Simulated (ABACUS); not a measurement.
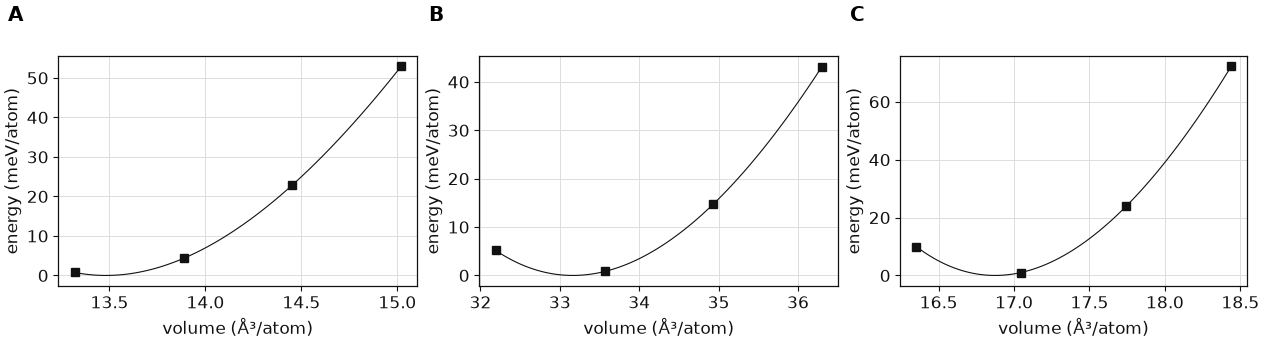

Each panel shows the energy against volume for one of these solids: Bi₂Te₂Se, R-3m (No. 166); HgF₂, Fm-3m (No. 225); NbAs, I4_1md (No. 109).

Method: DFT in plane waves or numerical atomic orbitals with pseudopotentials, no spin polarisation; energies at scaled volumes of the given cell, shape and fractions fixed, counted from the fit's minimum, third-order Birch-Murnaghan fit (ABACUS 3.10.1). Level: LDA.

**Match the panels to the solids.**

A is HgF₂ (energy from 0.75 meV/atom to 52.89 meV/atom, V0 13.48 Å³/atom, B0 121 GPa); B is Bi₂Te₂Se (energy from 0.81 meV/atom to 43.18 meV/atom, V0 33.16 Å³/atom, B0 55.1 GPa); C is NbAs (energy from 1.03 meV/atom to 72.18 meV/atom, V0 16.87 Å³/atom, B0 187 GPa).

For Bi₂Te₂Se, limits of the calculation: home made orbitals; spin-orbit coupling left out, heavy elements; the atomic fractions, and in a volume scan the shape, are frozen while scaling, which makes layered, chain and framework solids too stiff.

For HgF₂, limits of the calculation: spin-orbit coupling left out, heavy elements.

For NbAs, limits of the calculation: the atomic fractions, and in a volume scan the shape, are frozen while scaling, which makes layered, chain and framework solids too stiff.

Timing: 15 timed runs behind this (LDA equation of state; inputs of 3 to 5 atoms) needed 3.9 s to 11 min of wall time each (median 30 s), on 4 MPI ranks of Intel Xeon 6975P-C (Granite Rapids) or Intel Xeon Platinum 8488C (Sapphire Rapids). Launch command: `OMP_NUM_THREADS=1 mpirun -np 4 abacus > log`. The hosts were shared with other jobs, which can slow a run.
